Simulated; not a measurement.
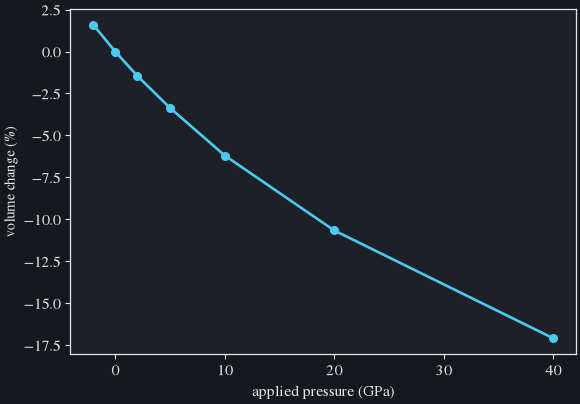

The picture above shows the volume change against applied pressure for Ga₂Pt, space group Fm-3m (No. 225).

Structure:
```
CELL_PARAMETERS angstrom
0.00000 2.95970 2.95970
2.95970 0.00000 2.95970
2.95970 2.95970 0.00000
ATOMIC_POSITIONS crystal
Ga 0.25000 0.25000 0.25000
Ga 0.75000 0.75000 0.75000
Pt 0.00000 0.00000 0.00000
```

How it was computed, with an electronic-structure code: volume, enthalpy and cell of a crystal along a series of hydrostatic pressures at zero temperature, keeping its symmetry; changes are against the given cell; the k mesh follows the cell and the gap; plane waves with PAW datasets, Γ-centred k mesh; energies extrapolated to zero smearing. Level: PBEsol, no spin polarisation.

```tsv
setting	value
wave cutoff	420 eV
occupations	Gaussian
k mesh at zero pressure	12×12×12
smearing width at zero pressure	0.1 eV
```

From this curve and the settings, what does the calculation give for the change of a and enthalpy change at the same points?

The change of a falls from 0.53 % at applied pressure −2 GPa to −6.06 % at 40 GPa. The enthalpy change rises from −0.22 eV/atom at applied pressure −2 GPa to 3.89 eV/atom at 40 GPa.

```json
{"applied pressure (GPa)": "-2", "change of a (%)": "0.53", "enthalpy change (eV/atom)": "-0.22"}
{"applied pressure (GPa)": "0", "change of a (%)": "0.00", "enthalpy change (eV/atom)": "0.00"}
{"applied pressure (GPa)": "2", "change of a (%)": "-0.48", "enthalpy change (eV/atom)": "0.21"}
{"applied pressure (GPa)": "5", "change of a (%)": "-1.13", "enthalpy change (eV/atom)": "0.53"}
{"applied pressure (GPa)": "10", "change of a (%)": "-2.11", "enthalpy change (eV/atom)": "1.04"}
{"applied pressure (GPa)": "20", "change of a (%)": "-3.69", "enthalpy change (eV/atom)": "2.03"}
{"applied pressure (GPa)": "40", "change of a (%)": "-6.06", "enthalpy change (eV/atom)": "3.89"}
```

Timing: 7 timed runs behind this (inputs of 3 atoms) took 20 to 31 s of wall time each (median 23 s), on one thread of Arm Neoverse V1 (where recorded). Of these: PBEsol cell relaxation, 21 s. Some hosts were shared, and the program was a development build.
